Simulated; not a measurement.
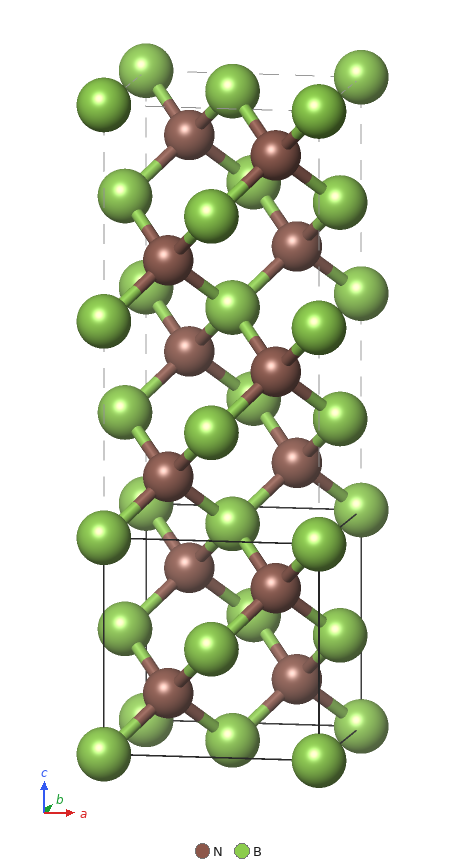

Structure drawing (ball-and-stick), viewed slightly off an axis. Shown are 1×1×3 repeats of the drawn cell (a repeat of the simulation cell), one of them outlined in solid lines.

BN, a = 3.52 Å, b = 3.57 Å, c = 3.52 Å, α = 90.00°, β = 90.00°, γ = 90.00°.

Theory: DFT r2SCAN, scalar-relativistic, plane waves, PAW. Numerical settings: plane waves up to 500 eV, k-points about 0.26 Å⁻¹ apart, Gaussian smearing of 0.05 eV, no spin polarisation.

Q: Classify it as metallic or gapped, with the value.

A: An insulator at this level, with a gap of 4.93 eV on the k-mesh (the true edges may lie between mesh points, so the gap can be somewhat smaller).

Q: What is the pressure at this volume?

A: The computed pressure is 27.5 GPa (compressed: it would expand). The stress isn't hydrostatic: its largest component is 31.1 GPa in size.

It derives from a structure listed in the Materials Project. The cell was then strained or its atoms displaced on purpose. A calculation with the program used it as input.

At this level of theory the run's own cell isn't at rest (compressed, at 27 GPa), so its distances can differ from those at equilibrium, the more so the softer the solid.

The r2SCAN single point behind this (2 atoms in its input) took 5.6 s on one thread of Intel Xeon at 2.5 GHz (Skylake/Cascade Lake), with a peak memory of 0.35 GiB. Launch command: `dft run input.yaml --threads 1 --pin off --max-ram 2560MiB --backend cpu --events-out ev --progress --plain --runs-dir out`. The host was shared, so the time is rough. The program was a development build.
